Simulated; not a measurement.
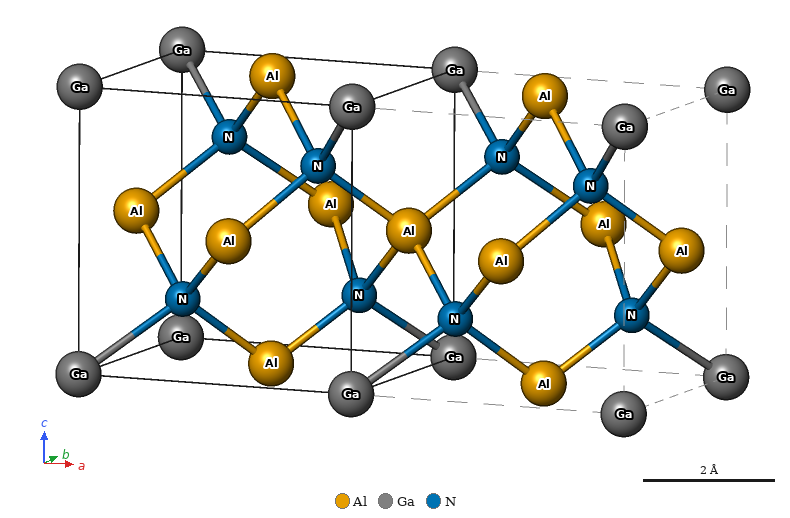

Shown here is a ball-and-stick view of the crystal, taken slightly off an axis. The solid box is one unit cell, and 2×1×1 cells are shown.

Al$_{3}$GaN$_{4}$, a = 4.45 Å, b = 4.41 Å, c = 4.43 Å, α = 89.34°, β = 91.19°, γ = 89.66°.

Run with an electronic-structure code, DFT r2SCAN, scalar-relativistic, plane waves, PAW and these settings: a basis cut at 500 eV, a 6×6×6 sampling of the Brillouin zone, Gaussian smearing of 0.05 eV, no spin polarisation.

What does the calculation say: metal or gapped?

Answer. A semiconductor at this level, with a gap of 2.67 eV on the k-mesh (the true edges may lie between mesh points, so the gap can be somewhat smaller).

State the hydrostatic pressure.

Answer. The computed pressure is 0.1 GPa, close to zero. The stress isn't hydrostatic: its largest component is 5.6 GPa in size.

Starting structure: a structure listed in the Materials Project. The cell was then strained or its atoms displaced on purpose. The program was used for an electronic-structure calculation on it.

At this level of theory the cell isn't at rest (force components up to 3.9 eV/Å), so its distances can differ from those at equilibrium, the more so the softer the solid.

Cost: the r2SCAN single point behind this (8 atoms in its input) took 62 s of wall time on 2 threads of Intel Xeon at 2.5 GHz (Skylake/Cascade Lake), with a peak memory of 0.69 GiB. The command was `dft run input.yaml --threads 2 --pin off --max-ram 5120MiB --backend cpu --events-out ev --progress --plain --runs-dir out`. The host was shared, and the program was a development build.
